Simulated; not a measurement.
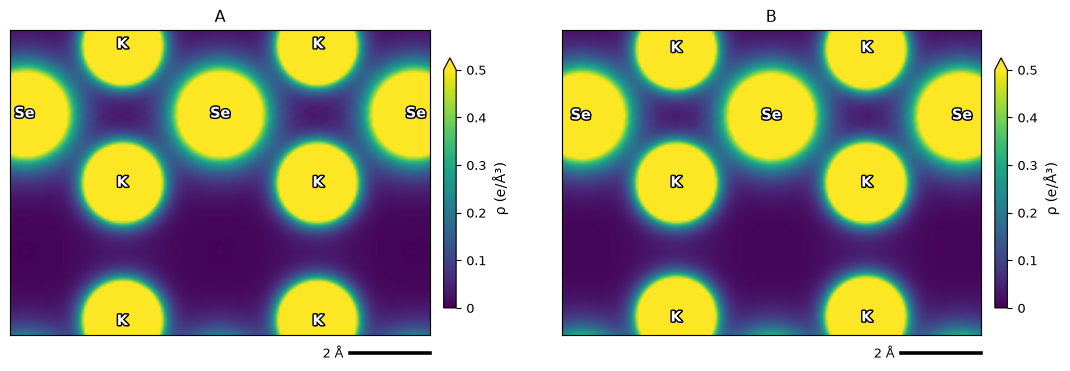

K₂Se. The valence electron density of two cells that differ in size, on the (101̄) plane of each (indices in the axes of the calculation cell), at one length scale and on one colour scale; one has 25.2 and the other 27.3 Å³ an atom.

All numbers below come from DFT, PBEsol, PAW with the program's default frozen-core files, scalar-relativistic; relaxation of cell and atoms.

The density is the valence pseudo-density of a PAW calculation; it isn't the true density close to the nuclei.

The larger cell:

```yaml
crystal:
  lattice:
    - [0.00000, 3.44635, 3.44635]
    - [3.44635, 0.00000, 3.44635]
    - [3.44635, 3.44635, 0.00000]
  atoms:
    - { symbol: K, position: [0.25000, 0.25000, 0.25000] }
    - { symbol: K, position: [0.75000, 0.75000, 0.75000] }
    - { symbol: Se, position: [0.00000, 0.00000, 0.00000] }
```

The smaller cell: a = 4.748 Å, b = 4.748 Å, c = 4.748 Å, α = 60.00°, β = 60.00°, γ = 60.00°.

Which is the denser cell? Describe the effect of the change.

Answer. Panel B is the smaller cell, by 8 % in volume. From the larger cell to the smaller, K–Se goes from 2.98 to 2.91 Å, and the density at its midpoint from 0.18 to 0.2 e/Å³; the pressure goes from 10 to 15 GPa; the Kohn–Sham gap goes from 2.7 eV to 2.9 eV.

Cost: of two timed runs behind this (PBEsol relaxation; inputs of 3 atoms), the shorter took 5.4 s of wall time and the longer 6.2 s, on one thread of Intel Xeon 6975P-C (Granite Rapids). Launch command: `dft run input.yaml --threads 1 --pin off --max-ram 3072MiB --backend cpu --events-out ev --progress --plain --runs-dir out`. The hosts were shared, and the program was a development build.
